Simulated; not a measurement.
## EuS: 7 runs along one coordinate

System: EuS (Fm-3m, 2 atoms in the cell).
Method: Kohn-Sham DFT of a periodic cell, PBE, PseudoDojo 3+ lanthanides with PseudoDojo standard, spin-polarised.

The 7 runs differ only in the geometry, by an even scaling of the cell at fixed fractional positions. The structure derives from an entry of the Crystallography Open Database.

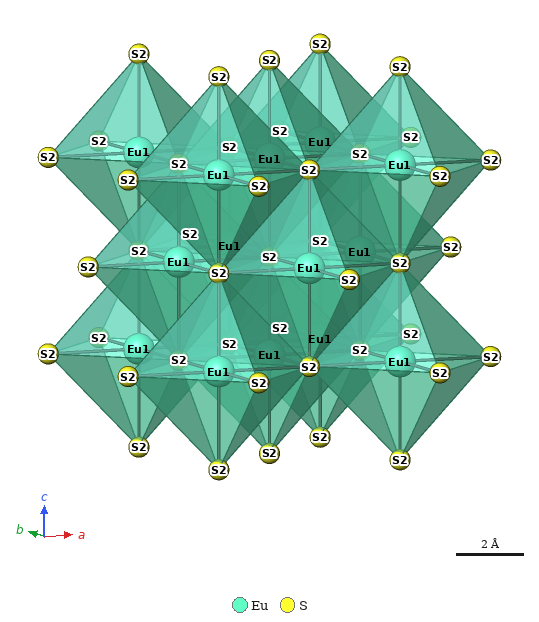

Figure 1. The structure of run 4 (polyhedral view of the cell 4 times as large as that of the calculation, set on its symmetry axes, seen slightly off an axis; polyhedra are completed across the faces of the cell; atoms are numbered from 1 in the order of the input).

## Input of run 4
```yaml
crystal:
  lattice:
    - [0.0, 2.9785, 2.9785]
    - [2.9785, 0.0, 2.9785]
    - [2.9785, 2.9785, 0.0]
  atoms:
    - { symbol: Eu, position: [0.0, 0.0, 0.0], spin: 7.0 }
    - { symbol: S, position: [0.5, 0.5, 0.5] }
hamiltonian:
  xc: pbe
  pseudopotentials: { kind: nc, accuracy: standard, paw: { Eu: Eu_3plus.nc.paw } }
magnetization:
  spin_polarized: true
kpoints:
  mp_grid: { grid: [8, 8, 8] }
scf:
  occupations: { method: fermi_dirac, width: 0.05 }
output:
  forces: true
  stress: true
  eigenvalues: true
```

Command:
```bash
dft run input.yaml --threads 2 --pin off --max-ram 5120MiB --backend cpu --events-out ev --progress --plain --runs-dir out
```

Run 3 differs from it as follows:
```diff
-    - [0.0, 2.9785, 2.9785]
-    - [2.9785, 0.0, 2.9785]
-    - [2.9785, 2.9785, 0.0]
+    - [0.0, 2.9585094648, 2.9585094648]
+    - [2.9585094648, 0.0, 2.9585094648]
+    - [2.9585094648, 2.9585094648, 0.0]
```

## Results, with one run withheld

| run | volume per atom (Å³) | free energy per atom, from the lowest run given (meV) | pressure (GPa) |
| --- | --- | --- | --- |
| 1 | 24.838 | 0.00 | −8.11 |
| 2 | 25.367 | 28.54 | −9.17 |
| 3 | 25.895 | ? | ? |
| 4 | 26.424 | 94.86 | −10.85 |
| 5 | 26.952 | 131.79 | −11.53 |
| 6 | 27.481 | 170.83 | −12.13 |
| 7 | 28.009 | 211.68 | −12.63 |

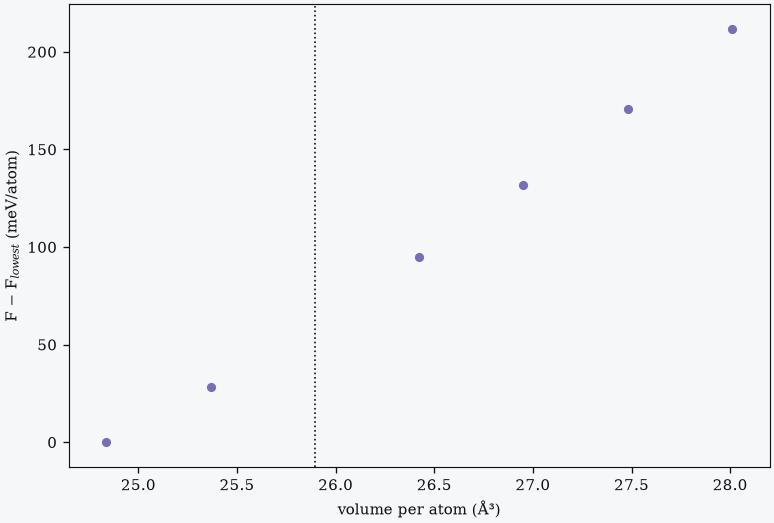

Figure 2. Free energy per atom of the runs given; the dotted line marks run 3.

What should run 3 give?

A cubic polynomial in V^(−2/3) (the Birch–Murnaghan form), fitted to the 6 runs given, misses them by at most 0.03 meV per atom. With x = V^(−2/3) − 0.11258 Å⁻², it reads F = 98.2 − 24050 x + 7.9759e+05 x² + 2.6086e+06 x³ (meV per atom). At run 3 it gives 60.27 meV per atom, and the run itself gives 60.32. The slope of the fit gives a pressure −dF/dV of −10.07 GPa there, and the run prints −10.08 GPa. The fit has no minimum inside this range.

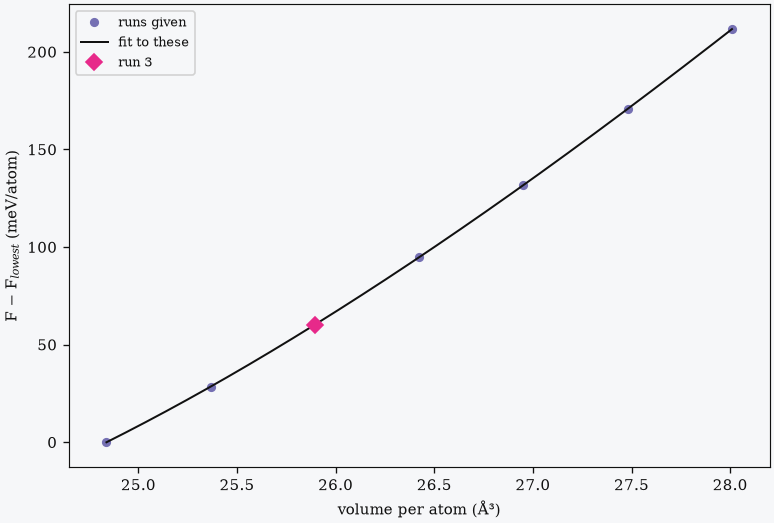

Figure 3. The fit and the withheld run.

## Output, shortened to warnings, some set-up lines, iterations and results (run 3)
```
WARN: the starting moments were not kept: the SCF closed with an absolute magnetisation of 1.2e-5 μB, where they sum to 7 μB in size (1 site). That is at most 0.1 of that sum. Measured as dr2_m measures the in/out step, that magnetisation stands 8.8e-12 eV from none, at or under the dr2_threshold of 1.0e-7 eV: it is no larger than a step whose dr2_m would equal this threshold. The system may hold …
Basis set: ecut = 770 eV, 2565 PW (Γ), exchange–correlation on 80×80×80 points (8 copies of the dense FFT grid, shifted against one another)
Symmetry: 48 space group operations
k-points: 29 of 512
Initial density: superposition of atomic densities (chi_scale 0.1, normalization cell)
[...]
SCF iter   1: F=—  HF=-1409.440433 eV  |F-HF|=—  |Δ(HF+E_count)|=         —  Δρ=1.51e-1 (↑1.51e-1 ↓1.47e-1)  dr2=9.41e-1  dr2_m=1.04e1  M=0.953 μB ∫|m|=1.183 μB  β_m=0.30  …
SCF iter   2: F=—  HF=-1412.236633 eV  |F-HF|=—  |Δ(HF+E_count)|=    2.80e0  Δρ=1.08e-1 (↑1.08e-1 ↓1.04e-1)  dr2=4.47e-1  dr2_m=5.31e0  M=0.802 μB ∫|m|=0.996 μB  β_m=0.30  …
SCF iter   3: F=—  HF=-1413.582114 eV  |F-HF|=—  |Δ(HF+E_count)|=    1.35e0  Δρ=7.59e-2 (↑7.59e-2 ↓7.55e-2)  dr2=2.38e-2  dr2_m=2.71e0  M=0.638 μB ∫|m|=0.829 μB  β_m=0.30  …
SCF iter   4: F=—  HF=-1414.335550 eV  |F-HF|=—  |Δ(HF+E_count)|=   7.53e-1  Δρ=5.39e-2 (↑5.38e-2 ↓5.39e-2)  dr2=7.75e-3  dr2_m=1.37e0  M=0.600 μB ∫|m|=0.746 μB  β_m=0.30  …
SCF iter   5: F=—  HF=-1414.718770 eV  |F-HF|=—  |Δ(HF+E_count)|=   3.83e-1  Δρ=3.88e-2 (↑3.88e-2 ↓3.85e-2)  dr2=2.14e-4  dr2_m=7.08e-1  M=0.527 μB ∫|m|=0.644 μB  β_m=0.30  …
[... 5 lines ...]
SCF iter  11: F=—  HF=-1415.196883 eV  |F-HF|=—  |Δ(HF+E_count)|=   1.76e-3  Δρ=3.92e-5 (↑3.92e-5 ↓3.87e-5)  dr2=3.07e-7  dr2_m=6.48e-7  M=0.003 μB ∫|m|=0.003 μB  β_m=0.96  …
SCF iter  12: F=—  HF=-1415.196890 eV  |F-HF|=—  |Δ(HF+E_count)|=   6.97e-6  Δρ=1.20e-5 (↑1.09e-5 ↓1.20e-5)  dr2=2.19e-8  dr2_m=5.91e-8  M=0.001 μB ∫|m|=0.001 μB  β_m=0.98  …
SCF iter  13: F=—  HF=-1415.196890 eV  |F-HF|=—  |Δ(HF+E_count)|=   6.30e-7  Δρ=1.30e-6 (↑1.07e-6 ↓1.30e-6)  dr2=2.34e-9  dr2_m=2.68e-10  M=0.000 μB ∫|m|=0.000 μB  β_m=0.99  …
SCF iter  14: F=-1415.196890 eV  HF=-1415.196890 eV  |F-HF|=6.46e-11  |Δ(HF+E_count)|=   2.22e-9  Δρ=3.13e-7 (↑2.71e-7 ↓3.13e-7)  dr2=1.97e-10  dr2_m=1.33e-11  M=-0.000 μB …
SCF 1 converged in 14 iterations: F = -1415.196890 eV  dr2 = 1.97e-10
SCF converged after 14 iterations
Magnetization: -0.0000 μB (8.5000 up, 8.5000 down)
Absolute magnetization: 0.0000 μB (∫|ρ↑−ρ↓|)
Spin contamination: 0.0000 ħ² per cell (⟨S²⟩ above its minimum at these occupations)
Per-site moments (μB) at R_I (Å): [(-3.5041140964389523e-6, 1.2203851542300002), (3.6285225242018886e-7, 1.2203851542300002)]
Free energy (F): -1415.196890 eV
Harris-Foulkes:  -1415.196890 eV  (|F-HF|=6.46e-11)
Internal energy: -1415.186246 eV  (E = F + TS)
E sigma→0 (E₀):  -1415.191568 eV
Entropy (-TS):   -0.010644 eV (-5.322 meV/atom)
Fermi energy:    10.437014 eV
--- Per-component energies (eV) ---
  E_band       = -102.786091
  E_kinetic    = 366.015565
  E_local      = -637.758987  (includes V_loc(G=0)·N_el)
  E_nonlocal   = 96.851619
  E_hartree    = 172.438608
  E_xc         = -361.822584
  E_vxc        = -272.771280  (∫ρ·V_xc dr)
  E_ewald      = -1050.910467
  E_smearing   = -0.010644  (= −TS)
  E_closure    = 0.000000  (closes the sum)
  Σ components = -1415.196890   (vs F -1415.196890, Δ=0.00e0)
--- Forces (eV/Å), atoms counted from 1 ---
  atom   1  Eu    -0.00000000     0.00000000     0.00000000
  atom   2  S      0.00000000    -0.00000000    -0.00000000
  max |Σ_I F_I| component: 6.25e-31 eV/Å
--- Stress (GPa, compression-positive) ---
      -10.075347      -0.000000       0.000000
       -0.000000     -10.075347       0.000000
        0.000000       0.000000     -10.075347
  P = ⅓ Tr σ = -10.0753 GPa (-100.753 kbar)
```

The program warns: starting moments were lost or changed.

Time and hardware: 7 timed runs behind this (PBE single point; inputs of 2 atoms) needed 4.8 to 5.5 s of wall time each (median 5 s), on 2 threads of Arm Neoverse V1. The hosts were shared, and the program was a development build.
